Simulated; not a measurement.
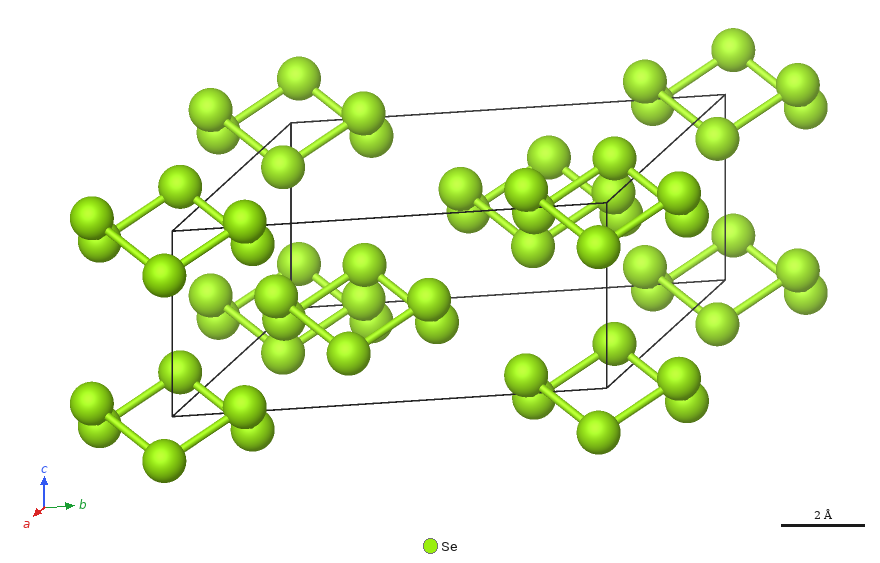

Shown here is a ball-and-stick view of the crystal, taken slightly off an axis. The frame is the conventional unit cell; atoms at its boundary are shown with their periodic copies. Finite groups of bonded atoms are drawn whole.

Se, space group R-3 (No. 148), a = 10.86 Å, b = 10.86 Å, c = 4.64 Å, α = 90.00°, β = 90.00°, γ = 120.00°.

Setup: DFT PBEsol, scalar-relativistic, plane waves, PAW; a kinetic-energy cutoff of 420 eV, k-points about 0.25 Å⁻¹ apart, Gaussian smearing of 0.02 eV, no spin polarisation.

### Classify it as metallic or gapped, with the value.

A semiconductor at this level, with a gap of 1.10 eV on the k-mesh (the true edges may lie between mesh points, so the gap can be somewhat smaller).

Its origin is a structure as deposited in the Crystallography Open Database. Later steps of the study changed the cell or its atoms. The atoms were relaxed in a fixed cell with DFT PBEsol, scalar-relativistic, plane waves, PAW.

Cost: the PBEsol relaxation behind this (6 atoms in its input) needed 3.2 min on one thread of Arm Neoverse N1, with a peak memory of 0.56 GiB. The host was shared with other jobs. The program was a development build.
